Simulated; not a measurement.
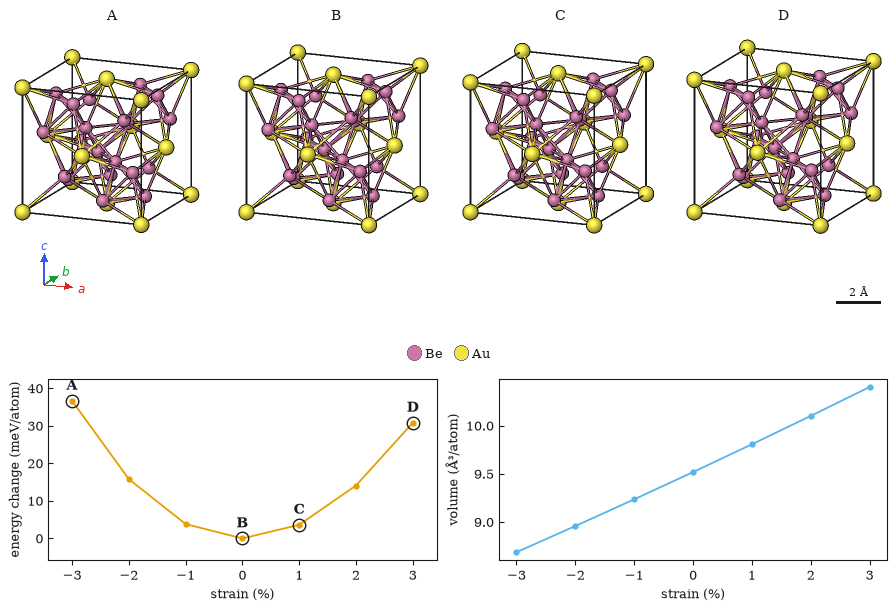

Members of a series of calculations on crystalline Be5Au (set up in F-43m), marked on the first curve. The picture is a ball-and-stick view of the conventional cell (4 times the calculation's cell), seen slightly off an axis. Lengths and directions refer to the drawn axes.

Theory: DFT PBE, scalar-relativistic, plane waves, PAW. Settings: plane-wave cutoff 420 eV; k-point mesh 10 × 10 × 10; occupations gaussian; smearing width 0.1 eV; no spin polarisation.

Question: Describe the series.

Answer: Equal strain along all axes, cell held, atoms relaxed. A (strain −3.0 %): energy change 36.7 meV/atom, volume 8.69 Å³ per atom. B (strain 0.0 %): energy change 0.0 meV/atom, volume 9.52 Å³ per atom. C (strain 1.0 %): energy change 3.6 meV/atom, volume 9.81 Å³ per atom. D (strain 3.0 %): energy change 30.8 meV/atom, volume 10.40 Å³ per atom. The rest compares A with D. Cell: a = b = c 5.930 → 6.297 Å (+6.2 %). Volume +19.7 %. Some distances before and after: Au–Be 2.568 → 2.727 Å, Au–Be 2.459 → 2.611 Å, Be–Be 2.089 → 2.221 Å.

Wall time of the runs with 6 atoms in the input, where recorded: PBE single point, 3.6 s; PBE relaxation (5 runs), 7.5 to 8.9 s each. They ran on one thread of Arm Neoverse V2. The times give a sense of scale, and aren't a controlled comparison. The hosts were shared, so the times are rough. The program was a development build.
